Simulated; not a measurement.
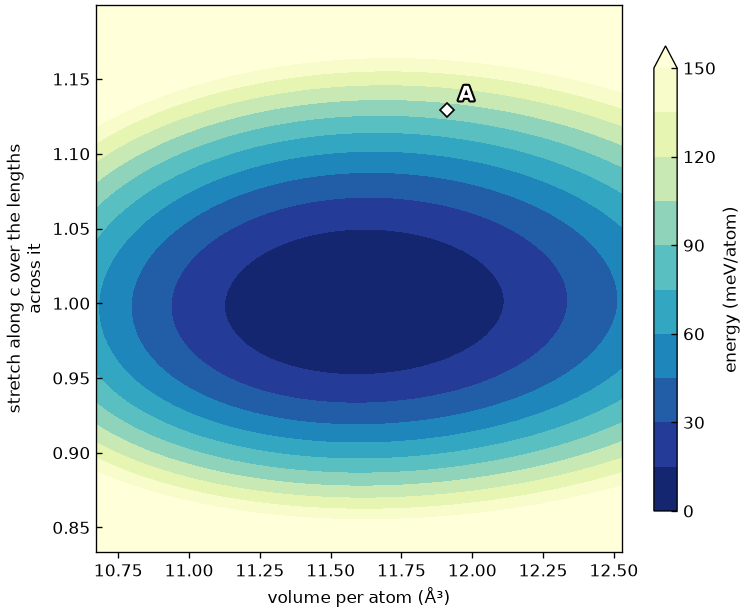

ZrO₂ (Pca2_1, No. 29; 12 atoms in the cell). The energy is mapped over volume and the cell's shape. First axis: volume per atom. Second axis: stretch along c over the lengths across it, relative to the relaxed cell. Nothing is relaxed (fractional coordinates fixed). The grid has 7 × 7 points. Points are written as (first, second). Energies are in meV/atom, from the lowest grid point. Theory: DFT PBE, scalar-relativistic, plane waves, PAW. Settings: cutoff 520 eV, k-mesh 6×6×6, gaussian smearing 0.05 eV, no spin polarisation.

In the figure: filled contours, one colour for all values above the top of the scale, the point A. Between grid points the surface is interpolated.

Q: Is A at rest? If not, where is it pushed?

A: A, at (11.91 Å³, 1.129), is not a stationary point. The computed force is 27 meV/atom for each Å³ towards smaller values of volume per atom and 1400 meV/atom for each unit towards smaller values of the second coordinate.

PAW datasets: the set soft_1.

Cost: the run behind this (12 atoms in its input) took 28 min of wall time on 4 threads of Arm Neoverse N1. The command was `dft run input.yaml --threads 4 --pin off --max-ram 8192MiB --backend cpu --events-out ev --progress --plain --runs-dir out`. The host was shared, and the program was a development build.
